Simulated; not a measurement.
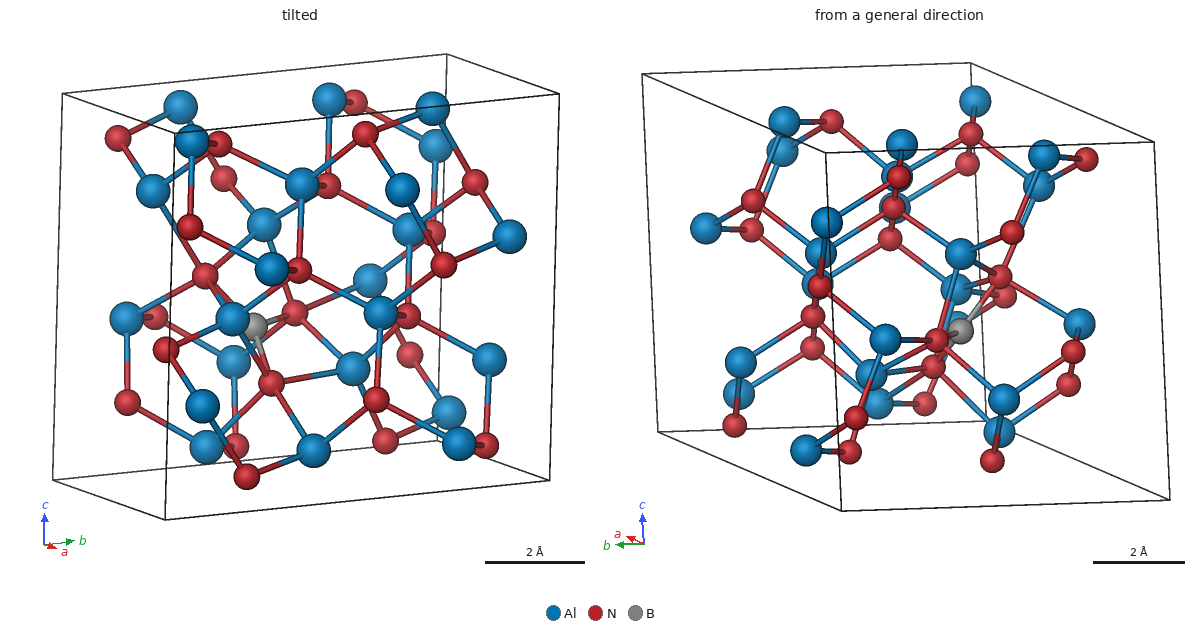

Drawn in the ball-and-stick manner and seen slightly off an axis and from a general direction. The supercell is outlined; an atom on or near a face, edge or corner is repeated at each equivalent position. The host is AlN, in a cell of 48 sites, and the cell carries a charge of +3.

Q: Identify the point defect.

A: An interstitial boron atom. It is bonded to three N in a trigonal planar arrangement at about 1.5 Å.

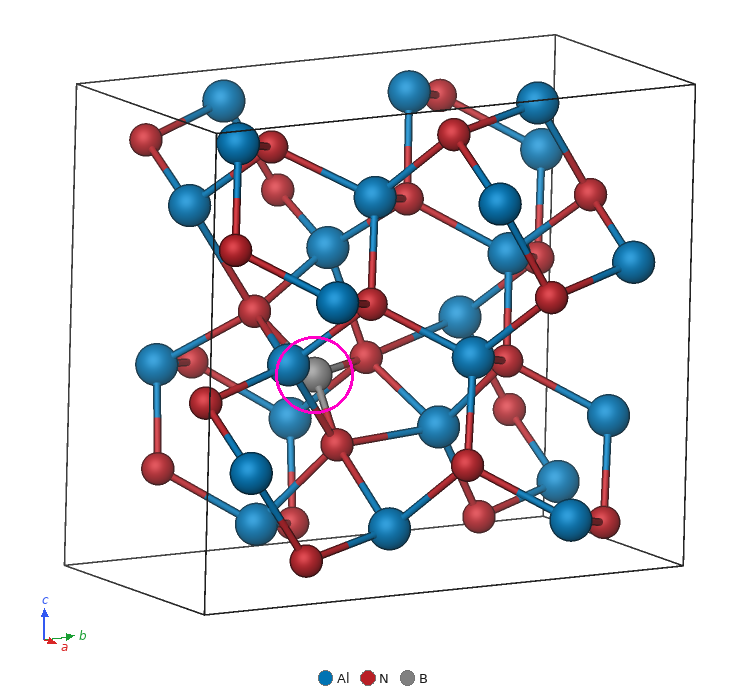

The same cell with a ring at the defect's site.

The atoms were relaxed in the host's cell with DFT PBE, scalar-relativistic, plane waves, PAW.

Timing: a run of the PBE relaxation behind this (49 atoms in its input) needed 64 s on 4 threads of Arm Neoverse V1, with a peak memory of 1 GiB. The machine was shared with other jobs. The program was a development build.
